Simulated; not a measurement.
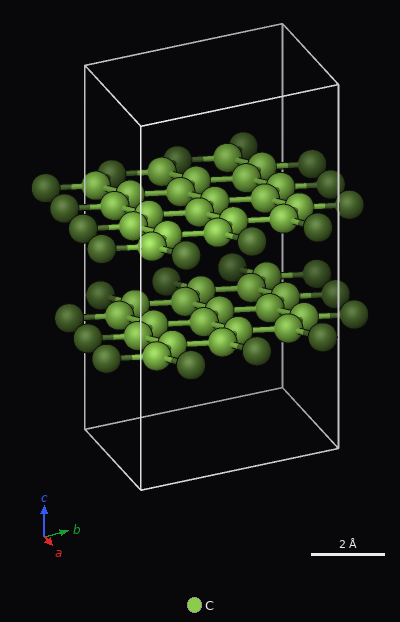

Fig. 1: The starting structure (ball-and-stick view of the 3 × 3 repeat of the cell, with the vacuum cut short, seen slightly off an axis; neighbours outside the cell are drawn fainter). An atom can appear more than once, as a periodic image. Near neighbours in the periodic cell (some may lie outside the picture): C has 3 C at 1.42 Å.

**Run report: C, geometry relaxation (part 1 of 2)**

The run: geometry relaxation of C (slab, 4 atoms in the cell). Method and program: DFT PBE+D3(BJ), scalar-relativistic, plane waves, PAW, PAW set soft_1, no spin polarisation.

The structure derives from an entry of the Crystallography Open Database. The input holds or restrains some coordinates.

The input:
```yaml
crystal:
  lattice:
    - [2.4656524413, 0.0, 0.0]
    - [-1.2328262206, 2.1353176511, 0.0]
    - [0.0, 0.0, 17.5000663888]
  atoms:
    - { symbol: C, position: [0.6666666667, 0.3333333333, 0.2571677171] }
    - { symbol: C, position: [0.3333333333, 0.6666666667, 0.2571418816] }
    - { symbol: C, position: [0.6666666667, 0.5, 0.4510313323] }
    - { symbol: C, position: [1.0, 0.1666666667, 0.4510644639] }
basis:
  ecutwfc: 420
kpoints:
  mp_grid: { grid: [15, 15, 1] }
hamiltonian:
  xc: pbe
  pseudopotentials: { kind: paw, paw: { folder: soft_1 } }
  dispersion: d3bj
scf:
  occupations: { method: gaussian, width: 0.1 }
output:
  forces: true
  eigenvalues: true
  write_density: true
  write_potential: true
  elf: true
  volumetric_format: npy
relax:
  adjacent_minimum: "off"
  f_tol: 0.003
  max_steps: 20
  constraints: [{ site: 1 }, { sites: [0, 2, 3], fix: xy }]
efield:
  axis: 3
  dipole_correction: true
  ramp_width: 0.04
```

Hardware: 1 thread of Intel Xeon (Sapphire Rapids), 32 GiB of memory available, shared host.

Launched with:
```bash
dft run input.yaml --threads 1 --pin off --max-ram 3072MiB --backend cpu --events-out ev --progress --plain --runs-dir out
```

The program's output:
```
Engine: dft, x86_64-unknown-linux-gnu
Pseudopotentials: kind: paw
Pseudopotential: C, paw, valence charge 4, recommended cutoff 420 eV (normal), [file]
Functional definition: PBE
  parameter kappa = 0.804
  parameter beta = 0.06672455060314922
  exchange = pbe_x(kappa = kappa, mu = beta*pi^2/3)
  correlation = pbe_c(beta = beta)
Crystal: 4 atoms, lattice volume = 92.137 Å³
Basis set: ecut = 420 eV, 1745 PW (Γ), exchange–correlation on 36×36×240 points (8 copies of the dense FFT grid, shifted against one another)
Bands: 12, of which v1, the nominal top of the filled ones, is band 8 counted from 1 (7 counted from 0)
Symmetry: 1 space group operations
Space group: P1 (ITA 1), of the structure as read, at distance tolerance 4.5e-5 Å
k-points: 113 of 225 (time reversal used)
Non-local potential: C, projectors of the file, l = 0: 2, l = 1: 2, l = 2: 1
PAW form: soft (Blöchl's): semilocal exchange-correlation on the pseudo side does not see the compensation charge
PAW one-centre angular grid: C, 110 points (default); XC on 64 Gauss nodes
Initial density: superposition of atomic densities (neutral atoms: chi_scale 0, normalization atom)
Initial wavefunctions: pseudopotential atomic-orbital guess
Functional: x = pbe(κ = 0.804, μ = 0.2195149727645171), c = pbe(β = 0.06672455060314922)
SCF iter   1: F=—  HF=-1006.451653 eV  |F-HF|=—  |Δ(HF+E_count)|=         —  Δρ=7.90e-2  dr2=5.14e0  ethr=3.10e-3  p=-0.000 e·Å  D=-3.11e-8 V/Å  ΔV_dip=0.00 eV  dr2_dipole=1.12e-8  V_vac-E_F(+/−)=8.28/8.28 eV  ⟨swp⟩=6.4  Hψ=9400  notcnv=0
efield: sawtooth ramp at fractional position 0.8341 (placed from the atoms, in the widest stretch of the axis that holds none; the zero of the levels goes with the place), width 0.0400; the density the first Hamiltonian is built on has a dipole p = -0.000 e·Å; the dipole correction subtracts the counter field D = -3.11e-8 V/Å, which shifts the + side's vacuum level by +0.00 eV against the − side's; the planar-averaged density in the ramp window peaks in size at 3.0e-7 e/Å³
preconditioner: auto → LDOS  [insulator: Δε(μ)=0.159 eV  Ē_g=16.294 eV  σ=0.100 eV  W_gap=0.74  n_scr=10 (ndim 8)  ℏωp=15.5 eV  f_vac=0.573  D(μ)=0.11/eV (n_scr^D=2)  ε∞_Penn≈1.9  β→1.0]
SCF iter   2: F=—  HF=-1004.663664 eV  |F-HF|=—  |Δ(HF+E_count)|=    1.79e0  Δρ=3.00e-2  dr2=9.76e-1  ethr=3.10e-3  p=0.000 e·Å  D=2.25e-5 V/Å  ΔV_dip=-0.00 eV  dr2_dipole=7.36e-7  V_vac-E_F(+/−)=2.40/2.40 eV  ⟨swp⟩=4.1  Hψ=4874  notcnv=0
preconditioner: auto → none  [insulator: Δε(μ)=0.228 eV  Ē_g=13.786 eV  σ=0.100 eV  W_gap=0.89  n_scr=10 (ndim 8)  ℏωp=15.5 eV  f_vac=0.608  D(μ)=0.05/eV (n_scr^D=0)  ε∞_Penn≈2.3  β→0.5]
SCF iter   3: F=—  HF=-1004.222097 eV  |F-HF|=—  |Δ(HF+E_count)|=   4.42e-1  Δρ=5.30e-3  dr2=1.97e-2  ethr=3.10e-3  p=0.000 e·Å  D=7.18e-4 V/Å  ΔV_dip=-0.01 eV  dr2_dipole=1.13e-5  V_vac-E_F(+/−)=4.49/4.51 eV  ⟨swp⟩=3.2  Hψ=3784  notcnv=0
SCF iter   4: F=—  HF=-1004.222276 eV  |F-HF|=—  |Δ(HF+E_count)|=   1.79e-4  Δρ=2.33e-3  dr2=1.28e-2  ethr=1.23e-4  p=-0.002 e·Å  D=-3.54e-3 V/Å  ΔV_dip=0.06 eV  dr2_dipole=1.63e-4  V_vac-E_F(+/−)=4.18/4.12 eV  ⟨swp⟩=3.0  Hψ=3270  notcnv=0
SCF iter   5: F=—  HF=-1004.219308 eV  |F-HF|=—  |Δ(HF+E_count)|=   2.97e-3  Δρ=5.08e-4  dr2=1.29e-3  ethr=7.99e-5  p=0.003 e·Å  D=5.80e-3 V/Å  ΔV_dip=-0.10 eV  dr2_dipole=4.44e-4  V_vac-E_F(+/−)=4.21/4.31 eV  ⟨swp⟩=2.2  Hψ=2153  notcnv=0
SCF iter   6: F=—  HF=-1004.219112 eV  |F-HF|=—  |Δ(HF+E_count)|=   1.95e-4  Δρ=2.22e-4  dr2=9.72e-5  ethr=8.03e-6  p=-0.001 e·Å  D=-1.59e-3 V/Å  ΔV_dip=0.03 eV  dr2_dipole=3.09e-5  V_vac-E_F(+/−)=4.29/4.27 eV  ⟨swp⟩=2.2  Hψ=1875  notcnv=0
SCF iter   7: F=—  HF=-1004.219148 eV  |F-HF|=—  |Δ(HF+E_count)|=   3.55e-5  Δρ=8.42e-5  dr2=4.25e-6  ethr=6.08e-7  p=-0.000 e·Å  D=-2.41e-4 V/Å  ΔV_dip=0.00 eV  dr2_dipole=7.01e-7  V_vac-E_F(+/−)=4.28/4.28 eV  ⟨swp⟩=2.5  Hψ=1867  notcnv=0
SCF iter   8: F=—  HF=-1004.219152 eV  |F-HF|=—  |Δ(HF+E_count)|=   4.65e-6  Δρ=2.03e-5  dr2=2.70e-7  ethr=2.66e-8  p=0.000 e·Å  D=6.88e-6 V/Å  ΔV_dip=-0.00 eV  dr2_dipole=1.34e-9  V_vac-E_F(+/−)=4.28/4.28 eV  ⟨swp⟩=2.7  Hψ=2259  notcnv=0
iter 9 did not close the SCF: its close was put off until two iterations running show no level that it waits for move by more than its bar (scf_convergence_deferred on its scf_iter line)
SCF iter   9: F=-1004.219153 eV  HF=-1004.219153 eV  |F-HF|=1.20e-9  |Δ(HF+E_count)|=   4.02e-7  Δρ=3.38e-6  dr2=1.29e-8  ethr=1.41e-9  p=-0.000 e·Å  D=-6.86e-6 V/Å  ΔV_dip=0.00 eV  dr2_dipole=3.63e-12  V_vac-E_F(+/−)=4.28/4.28 eV  ⟨swp⟩=13.9  Hψ=12903  notcnv=0
iter 10 did not close the SCF: its close was put off until two iterations running show no level that it waits for move by more than its bar (scf_convergence_deferred on its scf_iter line)
SCF iter  10: F=-1004.219153 eV  HF=-1004.219153 eV  |F-HF|=1.44e-9  |Δ(HF+E_count)|=   3.45e-9  Δρ=1.09e-6  dr2=7.11e-10  ethr=8.04e-11  p=-0.000 e·Å  D=-1.48e-6 V/Å  ΔV_dip=0.00 eV  dr2_dipole=3.63e-12  V_vac-E_F(+/−)=4.28/4.28 eV  ⟨swp⟩=6.8  Hψ=8671  notcnv=0
SCF iter  11: F=-1004.219153 eV  HF=-1004.219153 eV  |F-HF|=3.30e-10  |Δ(HF+E_count)|=   1.32e-9  Δρ=5.38e-7  dr2=1.79e-10  ethr=4.44e-12  p=-0.000 e·Å  D=-1.39e-6 V/Å  ΔV_dip=0.00 eV  dr2_dipole=1.24e-12  V_vac-E_F(+/−)=4.28/4.28 eV  ⟨swp⟩=5.2  Hψ=7795  notcnv=0
SCF 1 converged in 11 iterations: F = -1004.219153 eV  dr2 = 1.79e-10
  greatest PAW one-centre occupation: 0.673 electrons in one spin orbital (limit 2), on the C atom at site 0 (counted from 0), in its partial waves of l = 0
relax step   1: F+E_penalty+E_count = -1004.21915290 eV  Δ(F+E_penalty+E_count) = +0.000e0 eV  max|allowed force component| = 7.492e-3 eV/Å  Δτ_max = 0.0000 Å  (11 SCF iters, dr2 threshold 2.25e-7 eV, accepted)
Initial density: handed on by an earlier stage of this run
Initial wavefunctions: those handed on with the density
iter 1 solved again at ethr=1.28e-4 eV; its pass at ethr=3.10e-3 eV (dr2=2.05e-2 eV) is discarded
SCF iter   1: F=—  HF=-1004.225364 eV  |F-HF|=—  |Δ(HF+E_count)|=         —  Δρ=4.93e-3  dr2=2.02e-2  ethr=1.28e-4  p=-0.000 e·Å  D=-1.24e-6 V/Å  ΔV_dip=0.00 eV  dr2_dipole=6.05e-4  V_vac-E_F(+/−)=4.27/4.27 eV  ⟨swp⟩=1.0  Hψ=6920  notcnv=0
efield: sawtooth ramp at fractional position 0.8341 (handed on by an earlier solve), width 0.0400; the density the first Hamiltonian is built on has a dipole p = -0.000 e·Å; the dipole correction subtracts the counter field D = -1.24e-6 V/Å, which shifts the + side's vacuum level by +0.00 eV against the − side's; the planar-averaged density in the ramp window peaks in size at 1.2e-7 e/Å³
preconditioner: auto → LDOS  [insulator: Δε(μ)=0.196 eV  Ē_g=14.934 eV  σ=0.100 eV  W_gap=0.83  n_scr=10 (ndim 8)  ℏωp=15.5 eV  f_vac=0.593  D(μ)=0.08/eV (n_scr^D=2)  ε∞_Penn≈2.1  β→1.0]
SCF iter   2: F=—  HF=-1004.231913 eV  |F-HF|=—  |Δ(HF+E_count)|=   6.55e-3  Δρ=3.42e-3  dr2=4.34e-2  ethr=1.26e-4  p=-0.013 e·Å  D=-2.52e-2 V/Å  ΔV_dip=0.44 eV  dr2_dipole=6.03e-3  V_vac-E_F(+/−)=4.68/4.24 eV  ⟨swp⟩=3.3  Hψ=3267  notcnv=0  recentre
preconditioner: auto → none  [insulator: Δε(μ)=0.246 eV  Ē_g=14.985 eV  σ=0.100 eV  W_gap=0.92  n_scr=10 (ndim 8)  ℏωp=15.5 eV  f_vac=0.594  D(μ)=0.04/eV (n_scr^D=0)  ε∞_Penn≈2.1  β→0.5]
SCF iter   3: F=—  HF=-1004.219896 eV  |F-HF|=—  |Δ(HF+E_count)|=   1.20e-2  Δρ=1.39e-3  dr2=3.64e-3  ethr=1.26e-4  p=0.003 e·Å  D=6.45e-3 V/Å  ΔV_dip=-0.11 eV  dr2_dipole=1.03e-3  V_vac-E_F(+/−)=4.22/4.34 eV  ⟨swp⟩=2.6  Hψ=3021  notcnv=0
SCF iter   4: F=—  HF=-1004.219353 eV  |F-HF|=—  |Δ(HF+E_count)|=   5.44e-4  Δρ=6.80e-4  dr2=9.71e-4  ethr=2.28e-5  p=-0.003 e·Å  D=-6.56e-3 V/Å  ΔV_dip=0.11 eV  dr2_dipole=3.89e-4  V_vac-E_F(+/−)=4.34/4.22 eV  ⟨swp⟩=2.3  Hψ=1966  notcnv=0
SCF iter   5: F=—  HF=-1004.219190 eV  |F-HF|=—  |Δ(HF+E_count)|=   1.63e-4  Δρ=2.70e-4  dr2=4.49e-5  ethr=6.07e-6  p=-0.001 e·Å  D=-1.13e-3 V/Å  ΔV_dip=0.02 eV  dr2_dipole=1.16e-5  V_vac-E_F(+/−)=4.29/4.27 eV  ⟨swp⟩=1.4  Hψ=1484  notcnv=0
SCF iter   6: F=—  HF=-1004.219198 eV  |F-HF|=—  |Δ(HF+E_count)|=   8.08e-6  Δρ=8.16e-5  dr2=2.78e-6  ethr=2.80e-7  p=-0.000 e·Å  D=-6.91e-5 V/Å  ΔV_dip=0.00 eV  dr2_dipole=2.82e-7  V_vac-E_F(+/−)=4.27/4.27 eV  ⟨swp⟩=2.1  Hψ=1850  notcnv=0
SCF iter   7: F=—  HF=-1004.219199 eV  |F-HF|=—  |Δ(HF+E_count)|=   1.19e-6  Δρ=2.46e-5  dr2=4.30e-7  ethr=1.73e-8  p=0.000 e·Å  D=5.55e-6 V/Å  ΔV_dip=-0.00 eV  dr2_dipole=2.52e-10  V_vac-E_F(+/−)=4.27/4.27 eV  ⟨swp⟩=2.4  Hψ=2266  notcnv=0
SCF iter   8: F=—  HF=-1004.219199 eV  |F-HF|=—  |Δ(HF+E_count)|=   3.02e-8  Δρ=4.94e-6  dr2=1.51e-8  ethr=2.69e-9  p=0.000 e·Å  D=1.12e-5 V/Å  ΔV_dip=-0.00 eV  dr2_dipole=1.00e-9  V_vac-E_F(+/−)=4.27/4.27 eV  ⟨swp⟩=2.7  Hψ=2351  notcnv=0
iter 9 did not close the SCF: its close was put off until two iterations running show no level that it waits for move by more than its bar (scf_convergence_deferred on its scf_iter line)
SCF iter   9: F=-1004.219199 eV  HF=-1004.219199 eV  |F-HF|=6.92e-10  |Δ(HF+E_count)|=   9.68e-9  Δρ=1.39e-6  dr2=1.46e-9  ethr=5.62e-11  p=-0.000 e·Å  D=-3.56e-6 V/Å  ΔV_dip=0.00 eV  dr2_dipole=9.92e-11  V_vac-E_F(+/−)=4.27/4.27 eV  ⟨swp⟩=11.4  Hψ=10345  notcnv=0
iter 10 did not close the SCF: its close was put off until two iterations running show no level that it waits for move by more than its bar (scf_convergence_deferred on its scf_iter line)
SCF iter  10: F=-1004.219199 eV  HF=-1004.219199 eV  |F-HF|=4.55e-13  |Δ(HF+E_count)|=  6.29e-11  Δρ=1.71e-7  dr2=1.72e-11  ethr=9.12e-12  p=-0.000 e·Å  D=-5.98e-7 V/Å  ΔV_dip=0.00 eV  dr2_dipole=9.19e-15  V_vac-E_F(+/−)=4.27/4.27 eV  ⟨swp⟩=5.2  Hψ=7957  notcnv=0
SCF iter  11: F=-1004.219199 eV  HF=-1004.219199 eV  |F-HF|=5.68e-13  |Δ(HF+E_count)|=  6.93e-12  Δρ=7.86e-8  dr2=4.57e-12  ethr=1.00e-12  p=-0.000 e·Å  D=-6.50e-7 V/Å  ΔV_dip=0.00 eV  dr2_dipole=1.32e-14  V_vac-E_F(+/−)=4.27/4.27 eV  ⟨swp⟩=4.8  Hψ=6510  notcnv=0
SCF 2 converged in 11 iterations: F = -1004.219199 eV  dr2 = 4.57e-12
  greatest PAW one-centre occupation: 0.673 electrons in one spin orbital (limit 2), on the C atom at site 2 (counted from 0), in its partial waves of l = 0
relax step   2: F+E_penalty+E_count = -1004.21919907 eV  Δ(F+E_penalty+E_count) = -4.617e-5 eV  max|allowed force component| = 6.266e-3 eV/Å  Δτ_max = 0.0331 Å  (11 SCF iters, accepted)
SCF iter   1: F=—  HF=-1004.219175 eV  |F-HF|=—  |Δ(HF+E_count)|=         —  Δρ=5.22e-4  dr2=2.26e-4  ethr=1.68e-5  p=-0.000 e·Å  D=-6.19e-7 V/Å  ΔV_dip=0.00 eV  dr2_dipole=7.29e-7  V_vac-E_F(+/−)=4.27/4.27 eV  ⟨swp⟩=2.5  Hψ=4075  notcnv=0
efield: sawtooth ramp at fractional position 0.8341 (handed on by an earlier solve), width 0.0400; the density the first Hamiltonian is built on has a dipole p = -0.000 e·Å; the dipole correction subtracts the counter field D = -6.19e-7 V/Å, which shifts the + side's vacuum level by +0.00 eV against the − side's; the planar-averaged density in the ramp window peaks in size at 1.7e-7 e/Å³
preconditioner: auto → LDOS  [insulator: Δε(μ)=0.198 eV  Ē_g=14.941 eV  σ=0.100 eV  W_gap=0.84  n_scr=10 (ndim 8)  ℏωp=15.5 eV  f_vac=0.596  D(μ)=0.08/eV (n_scr^D=2)  ε∞_Penn≈2.1  β→1.0]
SCF iter   2: F=—  HF=-1004.219267 eV  |F-HF|=—  |Δ(HF+E_count)|=   9.20e-5  Δρ=3.78e-4  dr2=5.50e-4  ethr=1.41e-6  p=0.000 e·Å  D=8.79e-4 V/Å  ΔV_dip=-0.02 eV  dr2_dipole=7.51e-6  V_vac-E_F(+/−)=4.24/4.25 eV  ⟨swp⟩=2.5  Hψ=3427  notcnv=0
SCF iter   3: F=—  HF=-1004.219115 eV  |F-HF|=—  |Δ(HF+E_count)|=   1.52e-4  Δρ=4.82e-5  dr2=1.70e-5  ethr=1.41e-6  p=-0.000 e·Å  D=-2.47e-4 V/Å  ΔV_dip=0.00 eV  dr2_dipole=6.13e-7  V_vac-E_F(+/−)=4.28/4.28 eV  ⟨swp⟩=2.6  Hψ=2468  notcnv=0
SCF iter   4: F=—  HF=-1004.219122 eV  |F-HF|=—  |Δ(HF+E_count)|=   6.58e-6  Δρ=7.48e-6  dr2=2.16e-7  ethr=1.06e-7  p=0.000 e·Å  D=1.67e-5 V/Å  ΔV_dip=-0.00 eV  dr2_dipole=1.01e-8  V_vac-E_F(+/−)=4.27/4.27 eV  ⟨swp⟩=2.5  Hψ=1826  notcnv=0
SCF iter   5: F=—  HF=-1004.219121 eV  |F-HF|=—  |Δ(HF+E_count)|=   2.69e-7  Δρ=2.61e-6  dr2=2.07e-8  ethr=1.35e-9  p=-0.000 e·Å  D=-1.16e-5 V/Å  ΔV_dip=0.00 eV  dr2_dipole=7.23e-9  V_vac-E_F(+/−)=4.27/4.27 eV  ⟨swp⟩=2.4  Hψ=2168  notcnv=0
iter 6 did not close the SCF: its close was put off until two iterations running show no level that it waits for move by more than its bar (scf_convergence_deferred on its scf_iter line)
SCF iter   6: F=-1004.219121 eV  HF=-1004.219121 eV  |F-HF|=3.07e-9  |Δ(HF+E_count)|=  8.83e-11  Δρ=1.07e-6  dr2=2.86e-9  ethr=5.62e-11  p=0.000 e·Å  D=2.27e-5 V/Å  ΔV_dip=-0.00 eV  dr2_dipole=8.56e-10  V_vac-E_F(+/−)=4.27/4.27 eV  ⟨swp⟩=10.6  Hψ=9761  notcnv=0
iter 7 did not close the SCF: its close was put off until two iterations running show no level that it waits for move by more than its bar (scf_convergence_deferred on its scf_iter line)
SCF iter   7: F=-1004.219121 eV  HF=-1004.219121 eV  |F-HF|=1.05e-10  |Δ(HF+E_count)|=  6.41e-10  Δρ=2.42e-7  dr2=1.19e-10  ethr=1.78e-11  p=0.000 e·Å  D=1.35e-5 V/Å  ΔV_dip=-0.00 eV  dr2_dipole=3.27e-11  V_vac-E_F(+/−)=4.27/4.27 eV  ⟨swp⟩=6.0  Hψ=7976  notcnv=0
SCF iter   8: F=-1004.219121 eV  HF=-1004.219121 eV  |F-HF|=8.75e-12  |Δ(HF+E_count)|=  8.07e-12  Δρ=6.12e-8  dr2=4.70e-12  ethr=1.00e-12  p=0.000 e·Å  D=1.17e-5 V/Å  ΔV_dip=-0.00 eV  dr2_dipole=8.20e-13  V_vac-E_F(+/−)=4.27/4.27 eV  ⟨swp⟩=4.9  Hψ=7024  notcnv=0
SCF 3 converged in 8 iterations: F = -1004.219121 eV  dr2 = 4.70e-12
relax step   3: F+E_penalty+E_count = -1004.21912146 eV  Δ(F+E_penalty+E_count) = +7.761e-5 eV  max|allowed force component| = 5.351e-2 eV/Å  Δτ_max = 0.0035 Å  (8 SCF iters, rejected (line search))
```
